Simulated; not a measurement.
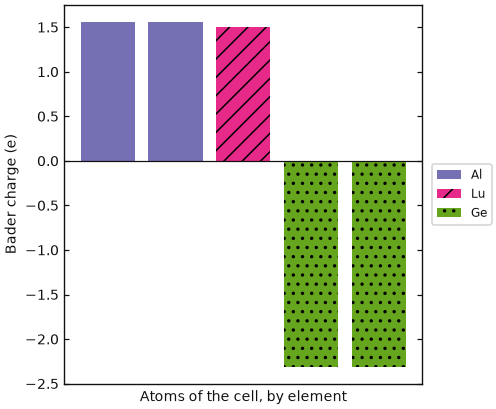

Bader charges of the atoms (positive: electrons lost).

Calculation on LuAl₂Ge₂, space group P-3m1 (No. 164), 5 atoms in the cell, a database entry, rescaled; a = 4.21 Å, b = 4.21 Å, c = 6.69 Å, α = 90.00°, β = 90.00°, γ = 120.00°.

DFT with PBE, PAW plane waves, no spin polarisation, 9×9×5 k mesh, 420 eV cutoff, Fermi-Dirac smearing of 0.1 eV.

### What are the charges by element?

The Bader charges are Al +1.56 e, Lu +1.50 e and Ge −2.31 e. Summed over the cell, Al gives up most (3.1 e) and Ge takes most (4.6 e).

Spin-orbit coupling is left out, which matters for Lu.

Time and hardware: the run behind this (5 atoms in its input) took 80 s of wall time on one thread (processor not recorded). The program was a development build.
